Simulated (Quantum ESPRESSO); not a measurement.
**Energy of PtTe along an even scaling of the cell**

System: PtTe (R-3m, 4 atoms in the cell).
Method: Kohn-Sham DFT of a periodic cell, PBEsol, GBRV 1.5 PBEsol, no spin polarisation (Quantum ESPRESSO 7.5).

The 7 runs differ only in the geometry, by an even scaling of the cell at fixed fractional positions. The structure derives from an entry of the Crystallography Open Database.

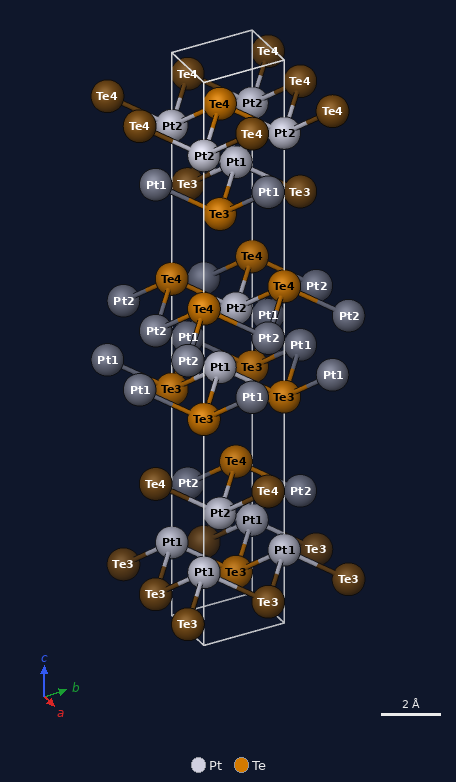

Figure 1. The structure of run 4 (ball-and-stick view of the cell 3 times as large as that of the calculation, set on its symmetry axes, seen slightly off an axis; neighbours outside the cell are drawn fainter; atoms are numbered from 1 in the order of the input). An atom can appear more than once, as a periodic image.

### Input of run 4
```
&CONTROL
  calculation = 'scf'
  prefix = 'pwscf'
  outdir = './tmp'
  pseudo_dir = './pseudo'
  tprnfor = .true.
  tstress = .true.
  disk_io = 'low'
/
&SYSTEM
  ibrav = 0
  celldm(1) = 8
  nat = 4
  ntyp = 2
  ecutwfc = 45
  ecutrho = 360
  nbnd = 31
  occupations = 'smearing'
  smearing = 'fd'
  degauss = 0.00367493
/
&ELECTRONS
  conv_thr = 8d-10
  electron_maxstep = 120
  mixing_beta = 0.5
/
ATOMIC_SPECIES
Pt   195.0840 pt_pbesol_v1.4.uspp.F.UPF
Te   127.6000 te_pbesol_v1.uspp.F.UPF
CELL_PARAMETERS alat
  0.4680771595442   0.2702444740694   1.5734411227369
 -0.4680771595442   0.2702444740694   1.5734411227369
  0.0000000000000  -0.5404889481388   1.5734411227369
ATOMIC_POSITIONS crystal
Pt     0.1296666667    0.1296666667    0.1296666667
Pt     0.8703333333    0.8703333333    0.8703333333
Te     0.4020000000    0.4020000000    0.4020000000
Te     0.5980000000    0.5980000000    0.5980000000
K_POINTS automatic
8 8 8 0 0 0
```

### File pp_density.in of run 4
```
&INPUTPP
  prefix = 'pwscf'
  outdir = './tmp'
  filplot = 'density.dat'
  plot_num = 0
/
&PLOT
  nfile = 1
  filepp(1) = 'density.dat'
  iflag = 3
  output_format = 6
  fileout = 'density.cube'
/
```

### File pp_potential.in of run 4
```
&INPUTPP
  prefix = 'pwscf'
  outdir = './tmp'
  filplot = 'potential.dat'
  plot_num = 11
/
&PLOT
  nfile = 1
  filepp(1) = 'potential.dat'
  iflag = 3
  output_format = 6
  fileout = 'potential.cube'
/
```

Command:
```bash
OMP_NUM_THREADS=1 mpirun -n 2 pw.x -nk 2 -in pw.in > pw.out
OMP_NUM_THREADS=1 mpirun -n 1 pp.x -in pp_density.in > pp_density.out
OMP_NUM_THREADS=1 mpirun -n 1 pp.x -in pp_potential.in > pp_potential.out
```

Lattice vectors (Å) and fractional positions of run 4:
```
   1.981566    1.144058    6.661033
  -1.981566    1.144058    6.661033
   0.000000   -2.288115    6.661033
Pt  0.129667  0.129667  0.129667
Pt  0.870333  0.870333  0.870333
Te  0.402000  0.402000  0.402000
Te  0.598000  0.598000  0.598000
```

Run 3 has the same physical settings and fractional positions; its lattice vectors (Å) are:
```
   1.968267    1.136379    6.616327
  -1.968267    1.136379    6.616327
   0.000000   -2.272759    6.616327
```

### Results, with one run withheld

```csv
run,volume per atom (Å³),"free energy per atom, from the lowest run given (meV)",pressure (GPa)
1,21.292,48.73,10.82
2,21.745,22.92,7.08
3,22.198,?,?
4,22.651,0.00,0.85
5,23.104,0.73,−1.73
6,23.557,8.38,−4.01
7,24.010,22.11,−6.03
```

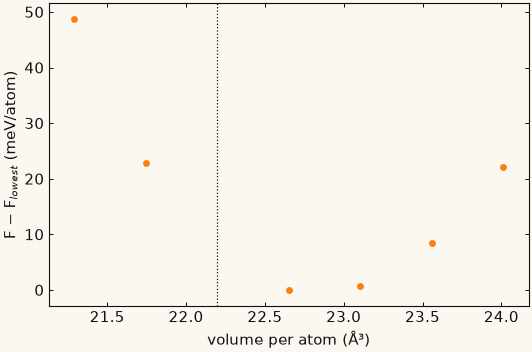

Figure 2. Free energy per atom of the runs given; the dotted line marks run 3.

Fit the runs given and predict run 3.

A cubic polynomial in V^(−2/3) (the Birch–Murnaghan form), fitted to the 6 runs given, misses them by at most 0.01 meV per atom. With x = V^(−2/3) − 0.12476 Å⁻², it reads F = −0.24425 + 1378.1 x + 1.3823e+06 x² + 6.3466e+06 x³ (meV per atom). At run 3 it gives 7.06 meV per atom, and the run itself gives 7.05. The slope of the fit gives a pressure −dF/dV of 3.99 GPa there, and the run prints 3.78 GPa. The two needn't agree exactly: the fit is approximate, and the printed stress is taken on a finite basis. The fit has its minimum at 22.830 Å³ per atom, where V d²F/dV² gives 132 GPa. Cell shape and fractional positions are held, so this is the stiffness under even scaling; the relaxed bulk modulus wasn't computed and can be far lower in a crystal of layers, chains or molecules like this one.

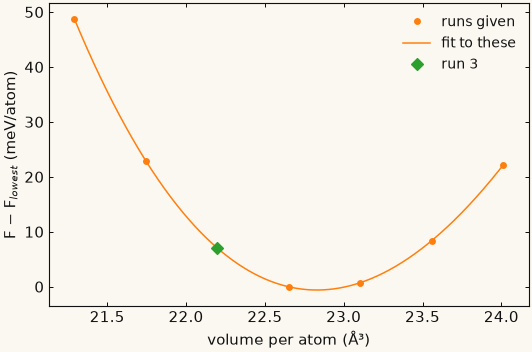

Figure 3. The fit and the withheld run.

### Some lines of the output (run 3)
```
[...]
     total energy              =    -473.23567322 Ry
     total energy              =    -474.04200651 Ry
     total energy              =    -474.05620033 Ry
     total energy              =    -474.05691698 Ry
     total energy              =    -474.05719366 Ry
     total energy              =    -474.05720116 Ry
     total energy              =    -474.05720316 Ry
     total energy              =    -474.05720324 Ry
     total energy              =    -474.05720326 Ry
     the Fermi energy is    12.4906 ev
!    total energy              =    -474.05720326 Ry
     The total energy is F=E-TS. E is the sum of the following terms:
     Computing stress (Cartesian axis) and pressure
          total   stress  (Ry/bohr**3)                   (kbar)     P=       37.75
```

Notes on the run: negative rho. Spin–orbit coupling is left out, which matters for Pt.

Timing: 7 timed runs behind this (PBEsol single point; inputs of 4 atoms) needed 2.1 to 2.9 min of wall time each (median 2.2 min), on 2 MPI ranks of Arm Neoverse V1 or Arm Neoverse V2. The hosts were shared with other jobs.
